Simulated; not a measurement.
Si₆GeC₅

The calculation's input:

```
crystal:
  lattice:
    - [0.0, 0.0, -5.2823193667]
    - [-4.8200424748, -2.7828528203, 0.0]
    - [0.0, 5.5657056406, 0.0]
  atoms:
    - { symbol: Si, position: [0.1247277599, 0.3333333333, 0.3333333333] }
    - { symbol: Si, position: [0.1247277599, 0.6666666667, 1.0] }
    - { symbol: Si, position: [0.1247277599, 1.0, 0.6666666667] }
    - { symbol: Si, position: [0.6247277599, 0.6666666667, 0.6666666667] }
    - { symbol: Si, position: [0.6247277599, 1.0, 0.3333333333] }
    - { symbol: Si, position: [0.6247277599, 0.3333333333, 1.0] }
    - { symbol: C, position: [0.5002732401, 0.3333333333, 0.3333333333] }
    - { symbol: C, position: [0.5002732401, 0.6666666667, 1.0] }
    - { symbol: C, position: [0.5002732401, 1.0, 0.6666666667] }
    - { symbol: C, position: [1.0002732401, 0.6666666667, 0.6666666667] }
    - { symbol: Ge, position: [1.0002732401, 1.0, 0.3333333333] }
    - { symbol: C, position: [1.0002732401, 0.3333333333, 1.0] }
basis:
  ecutwfc: 500
kpoints:
  mp_grid: { grid: [6, 6, 6] }
hamiltonian:
  xc: r2scan
scf:
  occupations: { method: gaussian, width: 0.02 }
output:
  forces: true
  stress: true
  eigenvalues: true
  write_density: true
  write_potential: true
  elf: true
  volumetric_format: npy
relax:
  adjacent_minimum: "off"
  f_tol: 0.015
  max_steps: 60
  cell: { stress_tol: 0.15 }
```

Run with:

```sh
dft run input.yaml --threads 2 --pin off --max-ram 5120MiB --backend cpu --events-out ev --progress --plain --runs-dir out
```

Below, planes, directions and counts refer to the conventional cell (a = 5.56 Å, b = 5.56 Å, c = 5.28 Å, α = 90.00°, β = 90.00°, γ = 120.00°).

The fields are those of the run's last geometry, not of the input's.

Space group P31m; a cell that goes back to a database of computed crystals (as listed there, or changed since), not necessarily the ambient phase.

Computed with DFT r2SCAN, scalar-relativistic, plane waves, PAW.

**What can the converged valence pseudo-density and electron localisation function tell about the bonding?**

Si–Ge (2.25 Å): the density is about 0.71 e/Å³ at the midpoint; the ELF peaks at about 0.95 between the atoms; a covalent bond.
Si–C (1.92 Å): ρ is about 0.85 e/Å³ halfway; the ELF peaks at about 0.95 between the atoms: a covalent bond.
Si–C (1.97 Å): the density is about 0.79 e/Å³ at the midpoint; the ELF peaks at about 0.95 between the atoms; a shared electron pair.

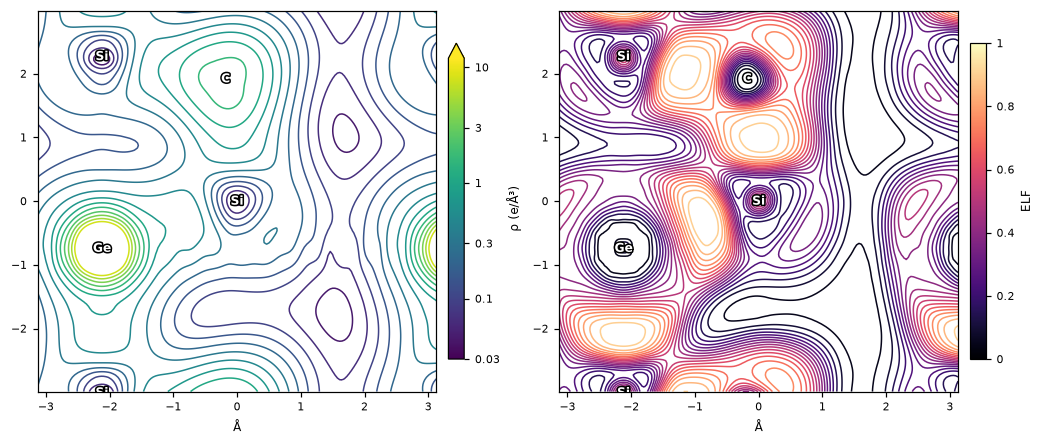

Computed valence pseudo-density and electron localisation function on the (010) plane of the conventional cell, in this order. 

Time and hardware: the r2SCAN cell relaxation behind this (12 atoms in its input) took 74 s on 2 threads of Intel Xeon 6975P-C (Granite Rapids), with a peak memory of 0.9 GiB. The host was shared, so the time is rough. The program was a development build.
